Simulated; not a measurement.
Si2W3

```cif
data_structure
_symmetry_space_group_name_H-M 'P 1'
_symmetry_Int_Tables_number 1
_cell_length_a 6.5824
_cell_length_b 6.5824
_cell_length_c 3.2749
_cell_angle_alpha 90.000
_cell_angle_beta 90.000
_cell_angle_gamma 90.000
_cell_volume 141.90
loop_
_atom_site_label
_atom_site_type_symbol
_atom_site_fract_x
_atom_site_fract_y
_atom_site_fract_z
_atom_site_occupancy
Si1 Si 0.13692 0.63123 0.00000 1
Si2 Si 0.86308 0.36877 0.00000 1
Si3 Si 0.63123 0.86308 0.00000 1
Si4 Si 0.36877 0.13692 0.00000 1
W1 W 0.50000 0.50000 0.00000 1
W2 W 0.00000 0.00000 0.00000 1
W3 W 0.66523 0.15449 0.50000 1
W4 W 0.33477 0.84551 0.50000 1
W5 W 0.15449 0.33477 0.50000 1
W6 W 0.84551 0.66523 0.50000 1
```

Space group P4/m; a cell that goes back to a database of computed crystals (as listed there, or changed since), not necessarily the ambient phase.

Method: DFT PBEsol, scalar-relativistic, plane waves, PAW.

Question: What will maps of the valence pseudo-density and electron localisation function show?

Answer: Si–Si (2.50 Å): ρ at the midpoint is about 0.38 e/Å³; the ELF reaches about 0.50 near the midpoint.
Si–W (2.52 Å): ρ is about 0.45 e/Å³ halfway; the ELF peaks at about 0.65 in the valence shell of Si, 0.9 Å from its nucleus, and is about 0.40 at the midpoint.
W–W (2.98 Å): the density is about 0.34 e/Å³ at the midpoint; the ELF is about 0.40 at the midpoint.

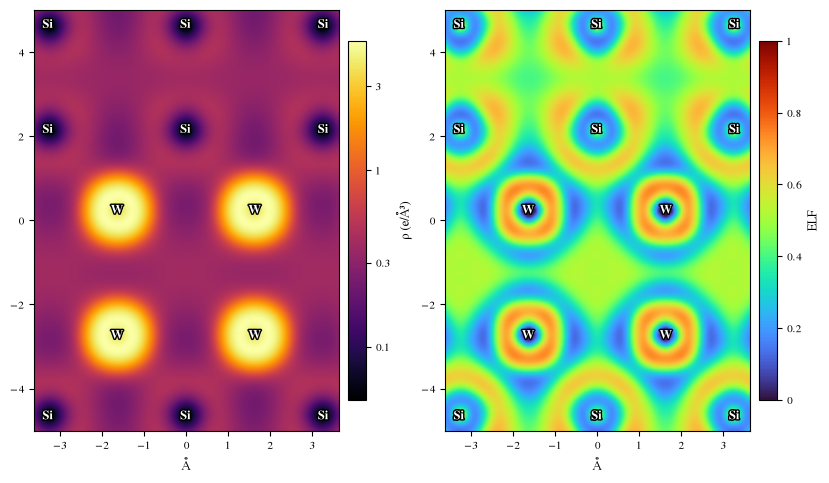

Computed valence pseudo-density and electron localisation function on the (11̄0) plane of the conventional cell, in this order. 

The density is the valence pseudo-density of a PAW calculation; it isn't the true density close to the nuclei.

Timing: the PBEsol single point behind this (10 atoms in its input) took 58 s on 2 threads of AMD EPYC (Zen 3), with a peak memory of 0.74 GiB. Command: `dft run input.yaml --threads 2 --pin off --max-ram 5120MiB --backend cpu --events-out ev --progress --plain --runs-dir out`. The host was shared, and the program was a development build.
